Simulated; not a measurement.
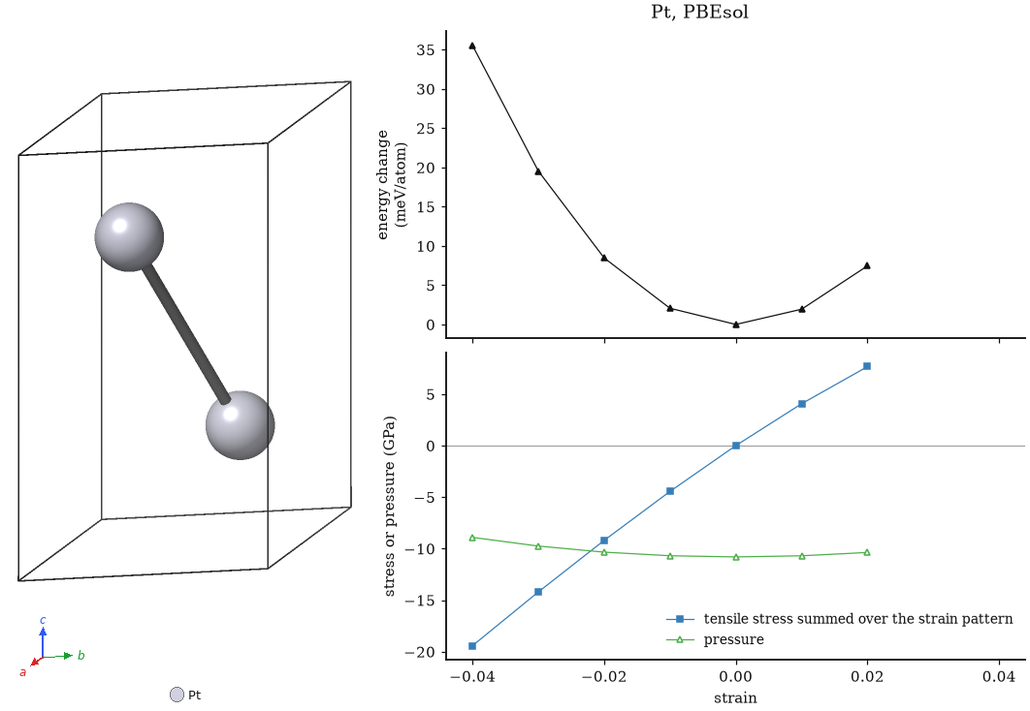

The picture above shows the energy change, tensile stress summed over the strain pattern and pressure against strain for Pt, space group P6_3/mmc (No. 194). The cell is drawn beside the plot.

Structure:
```xyz
2
Lattice="2.7607 0.0000 0.0000 -1.3803 2.3908 0.0000 0.0000 0.0000 4.7921" Properties=species:S:1:pos:R:3 pbc="T T T"
Pt    1.3803    0.7969    3.5941
Pt    0.0000    1.5939    1.1980
```

Method: homogeneous strain of a crystal along one Voigt pattern with engineering shear, fractional coordinates fixed, by plane-wave density functional theory with PAW datasets, free energies less that of the undisturbed cell, pressure positive in compression; scalar-relativistic. Level: PBEsol, no spin polarisation.

```json
{"setting": "wave cutoff", "value": "420 eV"}
{"setting": "k mesh", "value": "18×18×10"}
{"setting": "occupations", "value": "Gaussian"}
{"setting": "smearing width", "value": "0.15 eV"}
{"setting": "k shift", "value": "(0, 0, 0) (mesh steps)"}
{"setting": "start", "value": "as given"}
{"setting": "strain pattern", "value": "(1, -1, 0, 0, 0, 0) (xx yy zz yz xz xy with engineering shear)"}
```

The points at strain 0.030, 0.035 and 0.040 are left out of the plot. What values does the calculation give there?

| strain | energy change (meV/atom) | tensile stress summed over the strain pattern (GPa) | pressure (GPa) |
| --- | --- | --- | --- |
| 0.030 | 16.11 | 10.7 | −9.859 |
| 0.035 | 21.45 | 12.0 | −9.534 |
| 0.040 | 27.37 | 13.2 | −9.166 |

Limits of the calculation: reference crystal is not relaxed.

Run times: 10 of the runs behind this (PBEsol single point; inputs of 2 atoms) took 14 to 42 s of wall time each (median 29 s), on one thread of Intel Xeon at 2.5 GHz (Skylake/Cascade Lake). Launch command: `dft run input.yaml --threads 1 --pin off --max-ram 2560MiB --backend cpu --events-out ev --progress --plain --runs-dir out`. The hosts were shared, so the times are rough. The program was a development build.
